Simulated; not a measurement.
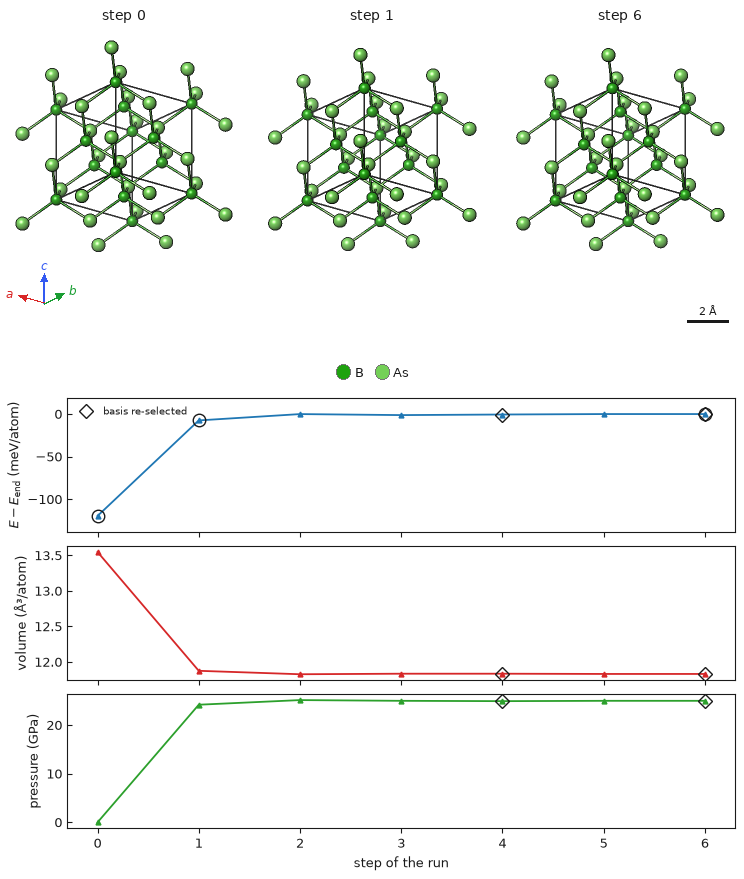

Frames of a relaxation of solid BAs (set up in F-43m), marked on the history of the run. The picture is a ball-and-stick view of the conventional cell (4 times the calculation's cell), seen from a free direction. Lengths and directions refer to the drawn axes.

Case: relaxed at 25 GPa.

Level of theory: DFT PBEsol, scalar-relativistic, plane waves, PAW. (plane-wave cutoff 420 eV; k-point mesh 10 × 10 × 10; occupations fixed; target pressure 25 GPa; no spin polarisation; cell and atoms relaxed; force threshold 0.001 eV/Å; at most 60 steps)

Q: What happens along the run?

A: No atom moves by more than 0.005 Å relative to the cell. Cell: a = b = c 4.768 → 4.557 Å (−4.4 %). Volume −12.7 %. Some distances before and after: As–B 2.065 → 1.973 Å. The space group stays F-43m (No. 216). The energy rises by 120 meV per atom in 4 accepted moves (6 points after the start). With the target pressure of 25 GPa, the enthalpy E + pV changes by −148 meV per atom. All forces vanish by symmetry, so only the cell relaxes. The pressure goes from 0.00 to 25.00 GPa. At 2 points the geometry stayed and the basis and grid were re-selected for the new cell (energy shift of 0.7 meV per atom at most each time). Cost: 12 s on 1 thread of AMD EPYC 7R43 64-Core Processor (Zen 3), with other jobs on the host, peak memory 0.36 GiB. Energy changes below include the shifts from bases selected anew. From step 0 to 1: volume −12.3 %, energy +112 meV per atom. From step 1 to 6: volume −0.4 %, energy +7.5 meV per atom.
